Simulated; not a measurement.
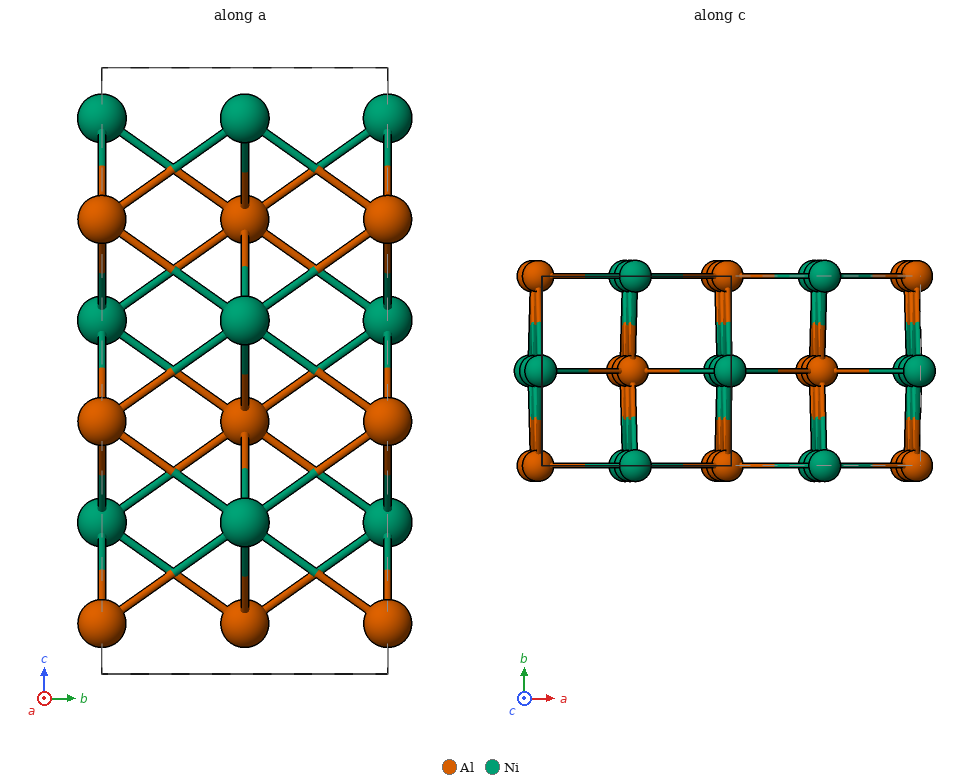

An orthographic ball-and-stick view of the structure, along the a axis and along the c axis. The solid frame is a single conventional unit cell within a 2×1×1 block.

AlNi, space group Cm (No. 8), a = 4.09 Å, b = 4.09 Å, c = 8.69 Å, α = 90.00°, β = 92.25°, γ = 90.00°.

Run with DFT PBE, scalar-relativistic, plane waves, PAW and these settings: E_cut = 420 eV, k-points about 0.11 Å⁻¹ apart, Gaussian smearing of 0.15 eV, no spin polarisation (a spin-restricted run, not always the ground state).

Is it conducting or gapped at this level?

Answer. No gap: in this calculation bands cross the Fermi level.

Which way would the volume go on relaxing?

Answer. The computed pressure is 1.3 GPa (compressed: it would expand). The stress isn't hydrostatic: its largest component is 3.6 GPa in size.

The structure was taken from a structure as deposited in the Crystallography Open Database. The cell was then strained or its atoms displaced on purpose. It was run through an electronic-structure code as a DFT input.

At this level of theory the run's own cell isn't at rest (forces up to 1.3 eV/Å), so its distances can differ from those at equilibrium, the more so the softer the solid.

Run time: a run of the PBE single point behind this (6 atoms in its input) needed 68 s (wall time) on 2 threads of Arm Neoverse V2, with a peak memory of 1.5 GiB. The command was `dft run input.yaml --threads 2 --pin off --max-ram 5120MiB --backend cpu --events-out ev --progress --plain --runs-dir out`. The host was shared with other jobs. The program was a development build.
